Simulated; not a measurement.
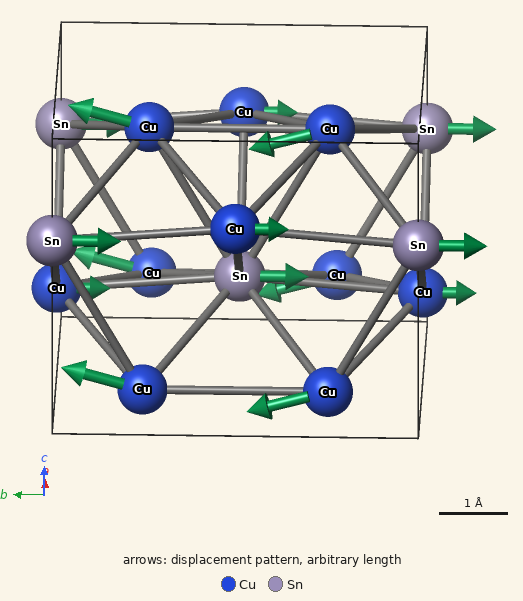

Normal modes of a crystal of Cu₃Sn, space group Pmmn (No. 59), at the zone centre. The optical levels lie at 91, 101, 103, 104, 111, 113, 115, 121, 123, 141, 142, 159, 159, 171 (×2), 178, 179, 188, 191, 196, 225 cm⁻¹. One mode is drawn. The green arrows give the relative displacements of the atoms. Style: ball-and-stick. Shown: the cell of the calculation, from a free direction.

All numbers below come from DFT PBEsol, scalar-relativistic, plane waves, PAW. Settings: plane-wave cutoff 420 eV; k-point mesh 8 × 8 × 8; occupations fermi dirac; smearing width 0.15 eV; no spin polarisation.

The frequencies depend somewhat on the k-mesh and the smearing.

**To which level does it belong?**

The level at 141 cm⁻¹. This is the B₂u mode, optical level 10 of 20, counted from below (close levels taken together), infrared-active by symmetry. The kinetic energy is shared as Cu 68 %, Sn 32 %. In this calculation the crystal has no gap, so free carriers would screen its infrared response.

The PBEsol phonon run behind this needed 17 min on 4 threads of AMD EPYC 7R43 (Zen 3), with a peak memory of 4.8 GiB. Command: `dft run input.yaml --threads 4 --pin off --max-ram 12288MiB --backend cpu --events-out ev --progress --plain --runs-dir out`. The host was shared with other jobs. The program was a development build.
